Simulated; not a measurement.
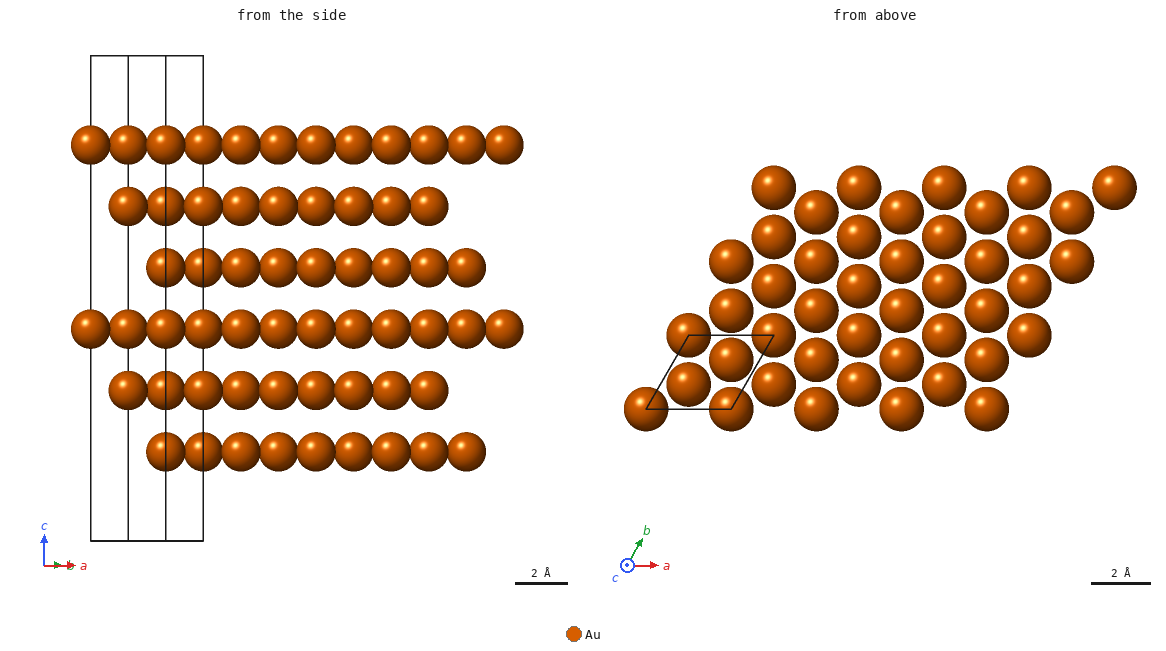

A spheres-only picture of a periodic slab, seen from the side and from above. The surface normal points up in side views; the box is the simulation cell. 4×3 cells are drawn in the plane, with atoms at the edges repeated.

The cell holds 6 Au.

Read the thickness off the scale bar.

About 12 Å from the lowest to the highest atom, with about 7 Å of vacuum to the next image.

How are the atomic planes stacked?

Six planes: Au / Au / Au / Au / Au / Au.

The model was built from a measured structure from the Crystallography Open Database. The crystal was then opened or pressed together across a cut. It was the input of a calculation with the program.

The PBEsol single point behind this took 23 s of wall time on 2 threads of Intel Xeon Platinum 8488C (Sapphire Rapids). Shared host; development build.
